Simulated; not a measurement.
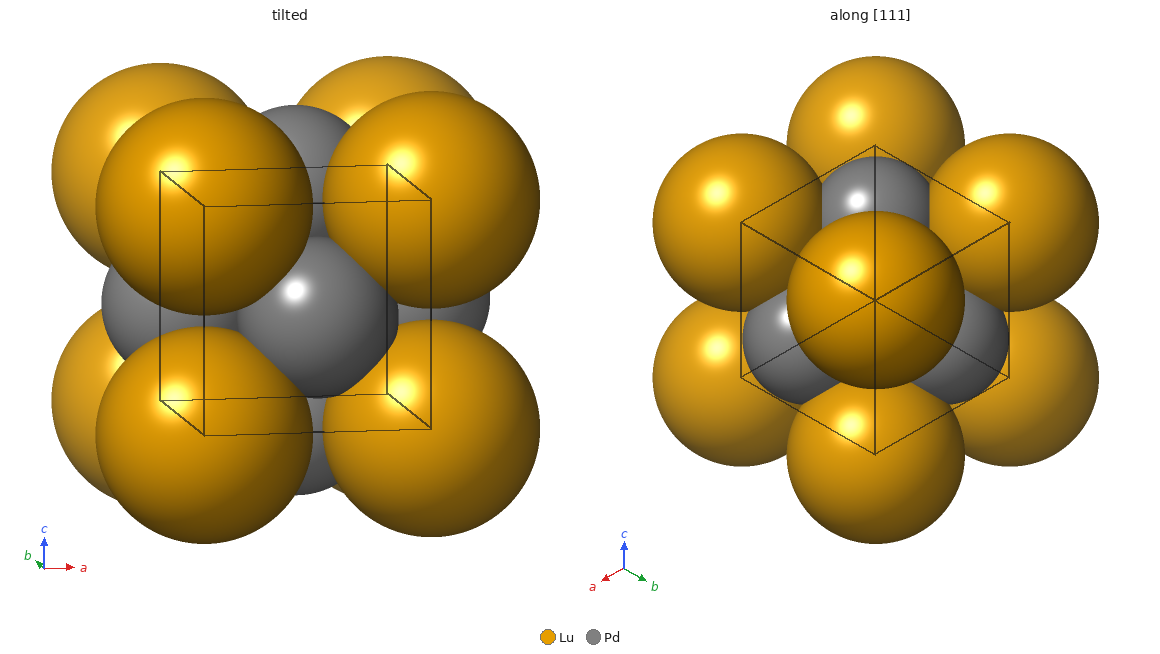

Space-filling representation of a periodic structure, projected slightly off an axis and along [111]. The lines enclose the conventional unit cell; boundary atoms appear with their images. Cell: a = 3.975 Å, b = 3.975 Å, c = 3.975 Å, α = 90.00°, β = 90.00°, γ = 90.00°.

The stoichiometry is LuPd3. The symmetry is that of Pm-3m (No. 221), on a primitive cubic lattice. The prototype is Cu₃Au (L1₂) type. With Z = 1, the cell contains 1 Lu, 3 Pd. Lu sits among twelve Pd in a cuboctahedral arrangement at about 2.8 Å. The neighbours of Pd are eight Pd and four Lu in a cuboctahedral arrangement (about 2.8 Å to Pd, 2.8 Å to Lu).

The structure was taken from a structure as deposited in the Crystallography Open Database. The cell was then strained or its atoms displaced on purpose. It was run through an electronic-structure code as a DFT input.

Timing: the run behind this (4 atoms in its input) took 61 s on one thread of AMD EPYC 7R43 (Zen 3), with a peak memory of 0.97 GiB. The host was shared with other jobs. The program was a development build.
